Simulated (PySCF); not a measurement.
# Charges calculation of P

- system: P (Cmce, 4 atoms in the cell)
- method: Kohn-Sham DFT of a periodic cell in Gaussian orbitals, r2SCAN, gth-dzvp/gth-hf-rev, no spin polarisation (PySCF 2.14.0)

The structure derives from a Materials Project entry.

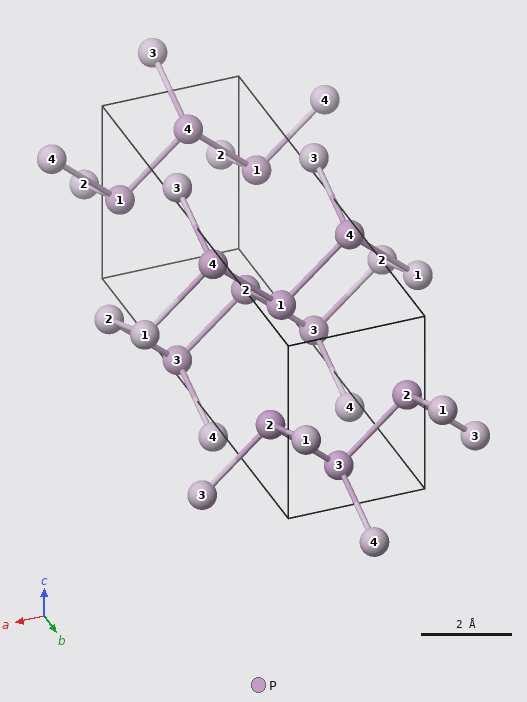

*The structure as given in the input (ball-and-stick view of the cell 2 times as large as that of the calculation, set on its symmetry axes, seen at an oblique angle; neighbours outside the cell are drawn fainter; atoms are numbered from 1 in the order of the input). An atom can appear more than once, as a periodic image.*

Near neighbours in the periodic cell (some may lie outside the picture): P has 3 P at 2.20 to 2.25 Å.

Input
```python
import json
import numpy as np
from pyscf.pbc import gto, scf, dft, df
from pyscf.pbc.tools import pyscf_ase
import spglib
from ase import Atoms
from ase.io import read

conv = read('P.cif')
a, x, z = spglib.find_primitive((conv.cell[:], conv.get_scaled_positions(), conv.numbers), symprec=1e-4)
atoms = Atoms(z, cell=a, scaled_positions=x, pbc=True)
cell = pyscf_ase.cell_from_ase(atoms)
cell.basis = 'gth-dzvp'
cell.pseudo = 'gth-hf-rev'
cell.ke_cutoff = 50  # hartree
cell.exp_to_discard = 0.02
cell.precision = 1e-08
cell.max_memory = 5880  # MB
cell.verbose = 4
cell.build()

res = {}
kpts = cell.make_kpts([2, 2, 1])
mf = dft.KRKS(cell, kpts, xc='r2scan')
mf = mf.density_fit()
mf.with_df._cderi = 'cderi.h5'  # three-centre integrals saved by an earlier run on this cell, basis and mesh
mf.grids = dft.gen_grid.UniformGrids(cell)
mf.conv_tol = 1e-07
mf.max_cycle = 60

mf.kernel()
res.update(converged=bool(mf.converged), e_tot=mf.e_tot, nelec=cell.nelectron, nao=cell.nao, mesh=list(map(int, cell.mesh)), a=cell.lattice_vectors().tolist(), coords=cell.atom_coords().tolist(),
           mo_energy=[np.real(x).tolist() for x in mf.mo_energy], mo_occ=[np.real(x).tolist() for x in mf.mo_occ])
res.update(kpts=cell.get_scaled_kpts(kpts).tolist())
res['parts'] = {k: float(np.real(v)) for k, v in mf.scf_summary.items() if np.isscalar(v)}
json.dump(res, open('results.json', 'w'))
if not mf.converged:
    raise SystemExit('SCF not converged')

print('levels (eV)')
for i, kp in enumerate(res['kpts'][:40]):
    print('k %7.4f %7.4f %7.4f  ' % tuple(kp), ' '.join('%.3f' % (x * 27.211386) for x in res['mo_energy'][i][:15]))

# Mulliken populations
dm, s = np.asarray(mf.make_rdm1()), np.asarray(mf.get_ovlp())
sites = cell.aoslice_by_atom()[:, 2:]
tot = np.einsum('kij,kji->i', dm, s).real / len(kpts)
res['mulliken'] = [cell.atom_charge(i) - tot[a0:a1].sum() for i, (a0, a1) in enumerate(sites)]
print('Mulliken charges', np.round(res['mulliken'], 5))
res['meta_lowdin'] = mf.mulliken_meta()[1].tolist()
res['done'] = True
json.dump(res, open('results.json', 'w'))
```

File P.cif
```
data_P
_cell_length_a 3.29548625
_cell_length_b 10.93007545
_cell_length_c 4.54363559
_cell_angle_alpha 90.00000000
_cell_angle_beta 90.00000000
_cell_angle_gamma 90.00000000
_space_group_name_H-M_alt 'Cmce'
_space_group_name_Hall '-C 2ac 2'
_space_group_IT_number 64
loop_
_space_group_symop_operation_xyz
'x,y,z'
'-x,-y,-z'
'-x+1/2,-y,z+1/2'
'x+1/2,y,-z+1/2'
'x,-y,-z'
'-x,y,z'
'-x+1/2,y,-z+1/2'
'x+1/2,-y,z+1/2'
'x+1/2,y+1/2,z'
'-x+1/2,-y+1/2,-z'
'-x,-y+1/2,z+1/2'
'x,y+1/2,-z+1/2'
'x+1/2,-y+1/2,-z'
'-x+1/2,y+1/2,z'
'-x,y+1/2,-z+1/2'
'x,-y+1/2,z+1/2'
loop_
_atom_site_label
_atom_site_type_symbol
_atom_site_symmetry_multiplicity
_atom_site_Wyckoff_symbol
_atom_site_fract_x
_atom_site_fract_y
_atom_site_fract_z
_atom_site_occupancy
P1 P 8 f 0.5000000000 0.5958568700 0.5888151700 1
```

Launch command:
```bash
OMP_NUM_THREADS=4 python -u run.py > log
```

Log
```
Discarded 0 diffused primitive functions, 0 contracted functions

PySCF version 2.14.0

[INPUT] verbose = 4
[INPUT] num. atoms = 4
[INPUT] num. electrons = 20
[INPUT] charge = 0
[INPUT] spin (= nelec alpha-beta = 2S) = 0
[INPUT] symmetry False subgroup None
[INPUT] Mole.unit = angstrom
[INPUT] Symbol           X                Y                Z      unit          X                Y                Z       unit  Magmom
[INPUT]  1 P      1.647743125000  -4.417314903499   2.675361562344 AA    3.113783229885  -8.347515373573   5.055700637018 Bohr   0.0
[INPUT]  2 P      1.647743125000   4.417314903499   1.868274027656 AA    3.113783229885   8.347515373573   3.530526237908 Bohr   0.0
[INPUT]  3 P      1.647743125000  -1.047722821501   0.403543767344 AA    3.113783229885  -1.979909187093   0.762587199555 Bohr   0.0
[INPUT]  4 P      1.647743125000   1.047722821501   4.140091822656 AA    3.113783229885   1.979909187093   7.823639675371 Bohr   0.0

nuclear repulsion = -24.7391988836203
number of shells = 12
number of NR pGTOs = 84
number of NR cGTOs = 52
basis = gth-dzvp
ecp = {}
lattice vectors  a1 [3.113783230, -10.327424561, 0.000000000]
                 a2 [3.113783230, 10.327424561, 0.000000000]
                 a3 [0.000000000, 0.000000000, 8.586226875]
dimension = 3
low_dim_ft_type = None
Cell volume = 552.221
exp_to_discard = 0.02
rcut = 26.61483728575147 (nimgs = [5 5 4])
precision = 1e-08
pseudo = gth-hf-rev
ke_cutoff = 50
    = [37 37 29] mesh (39701 PWs)

******** <class 'pyscf.pbc.dft.krks.KRKS'> ********
method = KRKS
initial guess = minao
damping factor = 0
level_shift factor = 0
DIIS = <class 'pyscf.scf.diis.CDIIS'>
diis_start_cycle = 1
diis_space = 8
diis_damp = 0
SCF conv_tol = 1e-07
SCF conv_tol_grad = None
SCF max_cycles = 60
direct_scf = True
direct_scf_tol = 1e-13

******** PBC SCF flags ********
N kpts = 4
Exchange divergence treatment (exxdiv) = ewald
    madelung (= occupied orbital energy shift) = 0.16617522037611587
    Total energy shift due to Ewald probe charge = -1/2 * Nelec*madelung = -1.66175220376
DF object = <pyscf.pbc.df.df.GDF object>
XC functionals = r2scan
small_rho_cutoff = 0
Uniform grid, mesh = [37 37 29]
Set gradient conv threshold to 0.000316228

******** <class 'pyscf.pbc.df.rsdf_builder._RSNucBuilder'> ********
mesh = [17 17 13] (3757 PWs)
ke_cutoff = 9.638901059687303
omega = 0.393994324385225
exclude_d_aux = False
exclude_dd_block = True
j2c_eig_always = False
has_long_range = True
nelec by numeric integration = 20.000000000000036
init E= -26.7413267451084
  HOMO = 0.247395070875  LUMO = 0.256281451588  gap/eV = 0.24181
nelec by numeric integration = 20.000000000000167
cycle= 1 E= -26.2626139049969  delta_E= 0.479  |g|= 0.0791  |ddm|=  9.9
  HOMO = 0.259212198294  LUMO = 0.265637302592  gap/eV = 0.17484
nelec by numeric integration = 20.000000000000178
cycle= 2 E= -26.263249428894  delta_E= -0.000636  |g|= 0.0318  |ddm|= 0.942
  HOMO = 0.25766350777  LUMO = 0.264616976511  gap/eV = 0.18921
nelec by numeric integration = 20.00000000000017
cycle= 3 E= -26.263361952302  delta_E= -0.000113  |g|= 0.0119  |ddm|= 0.281
  HOMO = 0.25747142445  LUMO = 0.264526541564  gap/eV = 0.19198
nelec by numeric integration = 20.00000000000017
cycle= 4 E= -26.2633734526935  delta_E= -1.15e-05  |g|= 0.00577  |ddm|= 0.0849
  HOMO = 0.257460298699  LUMO = 0.264524646355  gap/eV = 0.19223
nelec by numeric integration = 20.00000000000017
cycle= 5 E= -26.263376475631  delta_E= -3.02e-06  |g|= 0.000891  |ddm|= 0.0321
  HOMO = 0.257492488186  LUMO = 0.264549063184  gap/eV = 0.19202
nelec by numeric integration = 20.00000000000017
cycle= 6 E= -26.2633765527965  delta_E= -7.72e-08  |g|= 2.41e-05  |ddm|= 0.00508
  HOMO = 0.257492141498  LUMO = 0.26454843795  gap/eV = 0.19201
nelec by numeric integration = 20.00000000000017
Extra cycle  E= -26.2633765527612  delta_E= 3.52e-11  |g|= 3.3e-05  |ddm|= 0.000286
converged SCF energy = -26.2633765527612
levels (eV)
k  0.0000  0.0000  0.0000   -9.992 -7.147 -3.600 -0.240 1.530 1.817 2.545 4.031 4.161 5.695 7.646 8.235 9.013 9.985 12.706
k  0.0000  0.5000  0.0000   -6.942 -6.942 -4.051 -4.051 0.991 0.991 3.327 3.328 4.148 4.148 7.795 7.795 8.690 8.690 10.591
k  0.5000  0.0000  0.0000   -6.942 -6.942 -4.051 -4.051 0.991 0.991 3.327 3.328 4.148 4.148 7.795 7.795 8.690 8.690 10.591
k  0.5000  0.5000  0.0000   -9.861 -7.453 -3.514 0.465 0.974 1.064 2.448 4.331 5.290 7.007 7.199 7.958 9.214 9.872 12.857
Mulliken charges [ 0.0001  0.0001 -0.0001 -0.0001]
 ** Mulliken pop on meta-lowdin orthogonal AOs **
 ** Mulliken pop  **
pop of  0 P 3s            1.61713
pop of  0 P 4s            0.00623
pop of  0 P 3px           1.00045
pop of  0 P 3py           1.20168
pop of  0 P 3pz           1.10993
pop of  0 P 4px           0.00365
pop of  0 P 4py           0.00564
pop of  0 P 4pz           0.00336
pop of  0 P 3dxy          0.00995
pop of  0 P 3dyz          0.00711
pop of  0 P 3dz^2         0.00769
pop of  0 P 3dxz          0.01608
pop of  0 P 3dx2-y2       0.01109
pop of  1 P 3s            1.61713
pop of  1 P 4s            0.00623
pop of  1 P 3px           1.00045
pop of  1 P 3py           1.20168
pop of  1 P 3pz           1.10993
pop of  1 P 4px           0.00365
pop of  1 P 4py           0.00564
pop of  1 P 4pz           0.00336
pop of  1 P 3dxy          0.00995
pop of  1 P 3dyz          0.00711
pop of  1 P 3dz^2         0.00769
pop of  1 P 3dxz          0.01608
pop of  1 P 3dx2-y2       0.01109
pop of  2 P 3s            1.61712
pop of  2 P 4s            0.00623
pop of  2 P 3px           1.00040
pop of  2 P 3py           1.20163
pop of  2 P 3pz           1.11003
pop of  2 P 4px           0.00365
pop of  2 P 4py           0.00564
pop of  2 P 4pz           0.00336
pop of  2 P 3dxy          0.00996
pop of  2 P 3dyz          0.00711
pop of  2 P 3dz^2         0.00769
pop of  2 P 3dxz          0.01608
pop of  2 P 3dx2-y2       0.01109
pop of  3 P 3s            1.61712
pop of  3 P 4s            0.00623
pop of  3 P 3px           1.00040
pop of  3 P 3py           1.20163
pop of  3 P 3pz           1.11003
pop of  3 P 4px           0.00365
pop of  3 P 4py           0.00564
pop of  3 P 4pz           0.00336
pop of  3 P 3dxy          0.00996
pop of  3 P 3dyz          0.00711
pop of  3 P 3dz^2         0.00769
pop of  3 P 3dxz          0.01608
pop of  3 P 3dx2-y2       0.01109
 ** Mulliken atomic charges  **
charge of    0P =     -0.00000
charge of    1P =     -0.00000
charge of    2P =      0.00000
charge of    3P =      0.00000
```

Results in brief

```json
{"quantity": "outcome", "value": "converged"}
{"quantity": "space group (tolerance 0.01 Å)", "value": "Cmce (64)"}
{"quantity": "electrons treated", "value": "20"}
{"quantity": "free energy", "value": "−714.6629 eV"}
{"quantity": "total energy", "value": "−714.6629 eV"}
{"quantity": "Fermi energy", "value": "7.007 eV"}
{"quantity": "gap on the k-point mesh", "value": "0.19 eV"}
{"quantity": "hardware", "value": "4 threads of Intel Xeon @ 2.50GHz (Skylake/Cascade Lake), 189 GiB of memory available, shared host"}
{"quantity": "wall time", "value": "22 s (CPU time 73 s)"}
{"quantity": "peak memory", "value": "0.81 GiB"}
```

Notes

Points of doubt noted for this run: coarse mesh. So coarse a mesh can miss the band edges, so the true gap of this method can be much smaller, or zero. The k-point mesh is coarse for a cell of this size, so the results may not be converged.
